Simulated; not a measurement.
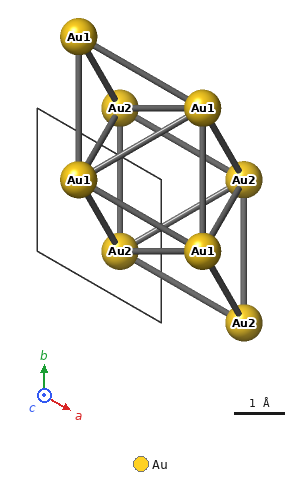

Crystalline Au (P6_3/mmc): the cell is strained equally along x and y and separately along z, with the atoms kept at their fractional coordinates. x, y and z are the Cartesian axes of the input. The picture shows the reference cell. The picture is a ball-and-stick view of the cell of the calculation, repeated 2 × 2 × 2 with one cell outlined, seen along the c axis.

Level of theory: DFT r2SCAN, scalar-relativistic, plane waves, PAW. Settings: plane-wave cutoff 500 eV; k-point mesh 18 × 18 × 10; occupations gaussian; smearing width 0.15 eV; no spin polarisation. Energies (free energies at the smearing named) are counted from the cell as listed in its source, which wasn't relaxed.

```
Au
1.0
     2.90000    0.00000    0.00000
    -1.45000    2.51147    0.00000
     0.00000    0.00000    4.88000
Au
2
Direct
  0.33333 0.66667 0.75000
  0.66667 0.33333 0.25000
```

Give the energy at each point on a grid with rows −0.030, −0.015, 0.000, 0.015, 0.030 and columns −0.030, −0.015, 0.000, 0.015, 0.030 (strain along x and y; strain along z).

Answer. Rows: strain along x and y; columns: strain along z; values in meV/atom.

|  | −0.030 | −0.015 | 0.000 | 0.015 | 0.030 |
| --- | --- | --- | --- | --- | --- |
| −0.030 | 59.5 | 39.7 | 25.9 | 17.6 | 13.9 |
| −0.015 | 21.7 | 9.9 | 3.3 | 1.5 | 3.8 |
| 0.000 | 4.5 | −0.2 | 0.0 | 4.2 | 12.1 |
| 0.015 | 4.3 | 6.2 | 12.5 | 22.4 | 35.4 |
| 0.030 | 18.2 | 25.9 | 37.8 | 52.9 | 70.7 |

In pairs of (strain along x and y; strain along z): the lowest computed point lies at (0.000, −0.015) (−0.2 meV/atom), the highest at (0.030, 0.030) (70.7 meV/atom). The valley is tilted: raising the in-plane strain is made harder by raising the strain along z. Over the ranges scanned the energy rises more along the first axis, the in-plane strain. The pressure runs from −11.2 GPa at (0.030, 0.030) to 15.4 GPa at (−0.030, −0.030).

As a map, interpolated between the computed points (dots):

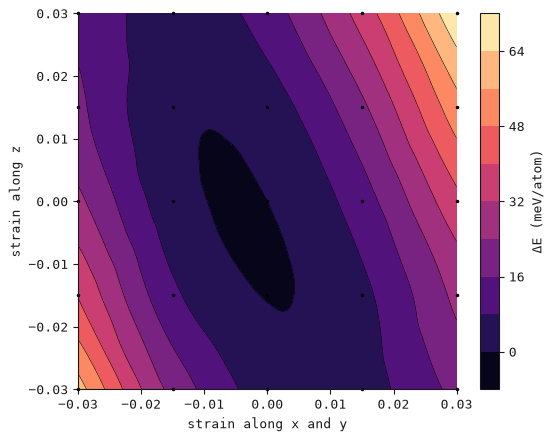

Timing: 25 of the runs behind this (r2SCAN single point; inputs of 2 atoms) needed 31 to 45 s of wall time each (median 33 s), on one thread of Intel Xeon at 2.5 GHz (Skylake/Cascade Lake). Launch command: `dft run input.yaml --threads 1 --pin off --max-ram 2560MiB --backend cpu --events-out ev --progress --plain --runs-dir out`. The hosts were shared with other jobs. The program was a development build.
